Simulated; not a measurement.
SiRu and related structures: several calculations on one system

Part 1: Relaxation

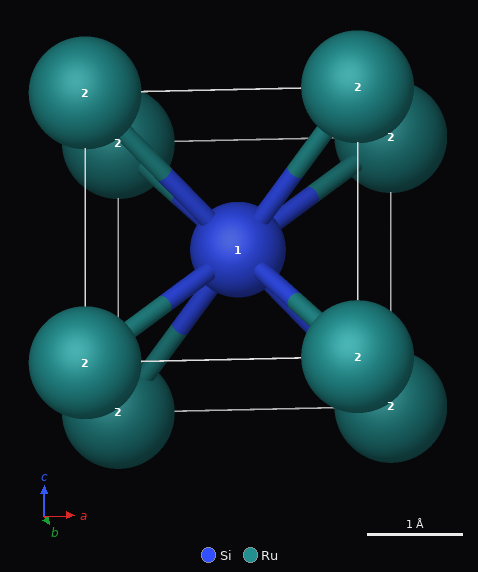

Starting structure of a crystal of SiRu (set up in Pm-3m). Style: ball-and-stick. Shown: the cell of the calculation, from a free direction.

All numbers below come from DFT PBE, scalar-relativistic, plane waves, PAW.

Input file:
```yaml
crystal:
  lattice:
    - [2.91612407, 0.0, 0.0]
    - [0.0, 2.91612407, 0.0]
    - [0.0, 0.0, 2.91612407]
  atoms:
    - { symbol: Si, position: [0.5, 0.5, 0.5] }
    - { symbol: Ru, position: [0.0, 0.0, 0.0] }
basis:
  ecutwfc: 420
kpoints:
  mp_grid: { grid: [14, 14, 14] }
hamiltonian:
  xc: pbe
scf:
  occupations: { method: gaussian, width: 0.1 }
output:
  forces: true
  stress: true
  eigenvalues: true
relax:
  adjacent_minimum: "off"
  f_tol: 0.005
  max_steps: 80
  cell: { stress_tol: 0.05 }
```

Command:
```bash
dft run input.yaml --threads 4 --pin off --max-ram 8192MiB --backend cpu --events-out ev --progress --plain --runs-dir out
```

What does the optimiser find from here?

Over 2 accepted moves (3 points after the start) the energy falls by 8.3 meV per cell of the calculation. All forces vanish by symmetry, so only the cell relaxes. Pressure: 5.38 GPa at the start and −0.03 GPa at the end. At 1 point the geometry stayed and the basis and grid were re-selected for the new cell (energy shift of 0.2 meV per cell of the calculation at most each time). No atom moves by more than 0.005 Å relative to the cell. The volume changes by +2.1 %, with a = b = c 2.916 → 2.936 Å (+0.7 %). Near-neighbour distances that change, for instance: Ru2–Ru2 2.916 → 2.936 Å, Si1–Ru2 2.525 → 2.543 Å. The space group stays Pm-3m (No. 221).

History of the run:

| step | E − E(0), meV/atom | pressure, GPa | volume, Å³/atom | note |
| --- | --- | --- | --- | --- |
| 0 | 0.00 | 5.38 | 12.399 |  |
| 1 | -4.00 | -0.67 | 12.686 |  |
| 2 | -4.09 | -0.03 | 12.654 |  |
| 3 | -4.17 | -0.03 | 12.654 | same geometry, new basis |

Part 2: Relaxation

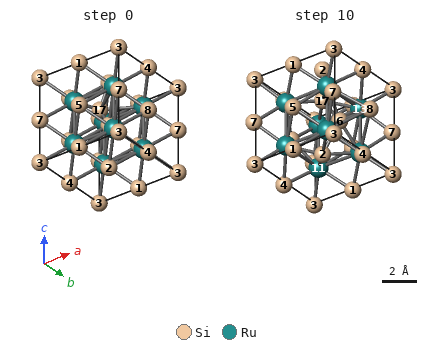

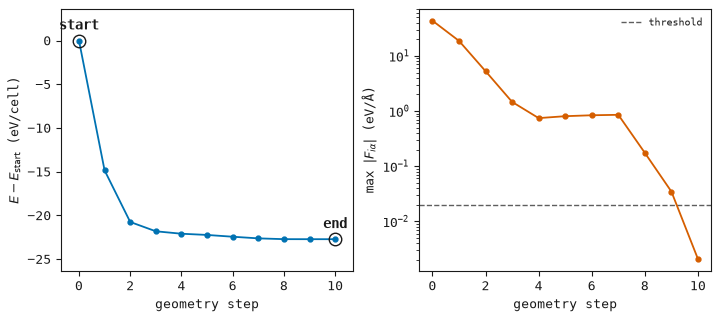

First and last geometry of a relaxation of a defect cell of composition Si₉Ru₈, with the history of the run. The picture is a ball-and-stick view of the cell of the calculation (origin shifted), seen from a free direction.

Case: Si interstitial, charge +0, atoms relaxed.

Level of theory: DFT PBE, scalar-relativistic, plane waves, PAW. Settings: plane-wave cutoff 420 eV; k-point mesh 4 × 4 × 4; occupations gaussian; smearing width 0.1 eV; mesh shifted by (0.5, 0.5, 0.5); no spin polarisation; atoms relaxed in a fixed cell; force threshold 0.02 eV/Å; at most 60 steps.

**Did the run converge, and what did it change?**

It converged. A Si atom moves most: 1.11 Å along +a. By element the largest moves are Si 1.11 Å, Ru 0.28 Å. The lattice vectors keep their values. Near-neighbour distances that change, for instance: Si–Si 2.936 → 4.204 Å, Si–Si 4.152 → 2.990 Å, Ru–Si 2.543 → 3.539 Å, Ru–Si 2.543 → 3.358 Å. Near contacts open: Ru–Si (2.54 → 3.35 Å), Ru–Si (2.54 → 3.36 Å), Ru–Si (2.54 → 3.54 Å). Among the angles between lasting bonds that change: Ru–Si–Ru 109.5° → 165.5°, Ru–Si–Ru 109.5° → 161.3°, Ru–Si–Si 138.9° → 98.7°. After 10 geometry steps the energy has fallen by 22.721 eV per cell of the calculation. Largest force component: 44 eV/Å at the start, 0.0021 eV/Å at the end.

Limits of the set-up: the periodic images lie only 5.9 Å apart, so the values are limited by the cell's size.

Part 3: Path

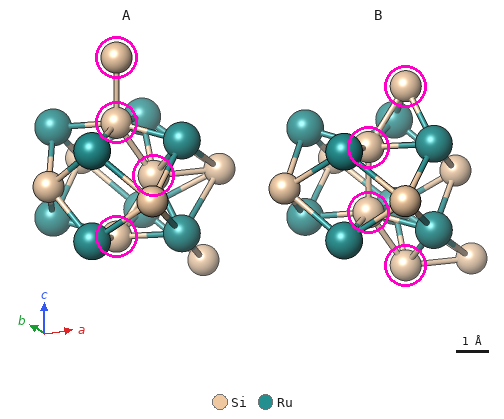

The two relaxed end points of a path for a defect cell of composition Si₉Ru₈ (17 atoms in the cell). Style: ball-and-stick. Shown: the atoms within 3.8 Å of the middle of the path, slightly off an axis. The atoms that move most are ringed. Bonds to atoms that aren't drawn are left out.

Level of theory: DFT PBE, scalar-relativistic, plane waves, PAW.

The input:
```yaml
crystal:
  lattice:
    - [0.0, 5.8719394547, 0.0]
    - [0.0, 0.0, -5.8719394547]
    - [-5.8719394547, 0.0, 0.0]
  atoms:
    - { symbol: Si, position: [0.2488777919, 0.2500019978, 0.2499760736] }
    - { symbol: Si, position: [0.2423106451, 0.7499989737, 0.4318580631] }
    - { symbol: Si, position: [0.760588754, 0.2500000263, 0.2500138162] }
    - { symbol: Si, position: [0.7511222081, 0.7500029702, 0.2500028984] }
    - { symbol: Si, position: [0.2439085207, 0.2500001086, 0.749990205] }
    - { symbol: Si, position: [0.4602847393, 0.749999313, 0.7498822953] }
    - { symbol: Si, position: [0.747860386, 0.2499999737, 0.7499971016] }
    - { symbol: Si, position: [0.8448317963, 0.7499994558, 0.7500293633] }
    - { symbol: Ru, position: [0.5087545745, 0.0283872287, 0.4906972627] }
    - { symbol: Ru, position: [0.5087549723, 0.471611849, 0.4906977301] }
    - { symbol: Ru, position: [-0.0143023018, 0.0229920361, 0.497811851] }
    - { symbol: Ru, position: [-0.0143031664, 0.4770067149, 0.4978118347] }
    - { symbol: Ru, position: [0.5087793417, 0.0283754897, 1.0092347361] }
    - { symbol: Ru, position: [0.508780281, 0.4716244098, 1.0092347526] }
    - { symbol: Ru, position: [-0.0143464733, 0.0230400554, 1.0022015525] }
    - { symbol: Ru, position: [-0.0143474823, 0.4769594611, 1.0022022728] }
    - { symbol: Si, position: [0.2422260532, 0.7499996773, 0.0676085878] }
basis:
  ecutwfc: 420
  xc_grid: 2
kpoints:
  mp_grid: { grid: [4, 4, 4], shift: [0.5, 0.5, 0.5] }
hamiltonian:
  xc: pbe
scf:
  occupations: { method: gaussian, width: 0.1 }
output:
  forces: true
neb:
  images: 5
  f_tol: 0.05
  max_iterations: 70
  order_check: false
  final_atoms:
    - { symbol: Si, position: [0.2439085207, 0.2500001086, 0.250009795] }
    - { symbol: Si, position: [0.4602847393, 0.749999313, 0.2501177047] }
    - { symbol: Si, position: [0.747860386, 0.2499999737, 0.2500028984] }
    - { symbol: Si, position: [0.8448317963, 0.7499994558, 0.2499706367] }
    - { symbol: Si, position: [0.2488777919, 0.2500019978, 0.7500239264] }
    - { symbol: Si, position: [0.2423106451, 0.7499989737, 0.5681419369] }
    - { symbol: Si, position: [0.760588754, 0.2500000263, 0.7499861838] }
    - { symbol: Si, position: [0.7511222081, 0.7500029702, 0.7499971016] }
    - { symbol: Ru, position: [0.5087545745, 0.0283872287, 0.5093027373] }
    - { symbol: Ru, position: [0.5087549723, 0.471611849, 0.5093022699] }
    - { symbol: Ru, position: [-0.0143023018, 0.0229920361, 0.502188149] }
    - { symbol: Ru, position: [-0.0143031664, 0.4770067149, 0.5021881653] }
    - { symbol: Ru, position: [0.5087793417, 0.0283754897, 0.9907652639] }
    - { symbol: Ru, position: [0.508780281, 0.4716244098, 0.9907652474] }
    - { symbol: Ru, position: [-0.0143464733, 0.0230400554, 0.9977984475] }
    - { symbol: Ru, position: [-0.0143474823, 0.4769594611, 0.9977977272] }
    - { symbol: Si, position: [0.2422260532, 0.7499996773, -0.0676085878] }
```

Command:
```bash
dft run input.yaml --threads 4 --pin off --max-ram 8192MiB --backend cpu --events-out ev --progress --plain --runs-dir out
```

What barrier does the band find between them, and by what path?

The two ends have the same energy, and the highest point, image 3, lies 0.62 eV above the start. A Si atom travels furthest, 1.67 Å from end to end, along [−1 0 −1], on a path that bends up to 0.24 Å away from the straight line. It doesn't move alone: Si (1.67 Å) moves with it. The band converged in 10 iterations. The largest component of the band force went from 11 to 0.015 eV/Å. The climbing image converged on the top of the path. Its curvatures weren't checked.

Energies of the converged images:

```json
{"image": "0", "path (Å)": "0.00", "E (eV)": "0.000"}
{"image": "1", "path (Å)": "0.51", "E (eV)": "0.102"}
{"image": "2", "path (Å)": "1.02", "E (eV)": "0.430"}
{"image": "3", "path (Å)": "1.53", "E (eV)": "0.615"}
{"image": "4", "path (Å)": "2.05", "E (eV)": "0.430"}
{"image": "5", "path (Å)": "2.56", "E (eV)": "0.102"}
{"image": "6", "path (Å)": "3.07", "E (eV)": "0.000"}
```

The geometry at the top of the path:

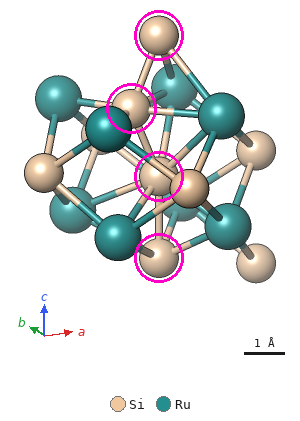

Limits of the set-up: the periodic images lie only 5.9 Å apart, so the values are limited by the cell's size.

Wall time of the runs with 17 atoms in the input, where recorded: PBE relaxation, 4.3 min; PBE path search, 21 min. They ran on 4 threads of Arm Neoverse V2. This isn't a like-for-like benchmark. The hosts were shared, so the times are rough. The program was a development build.
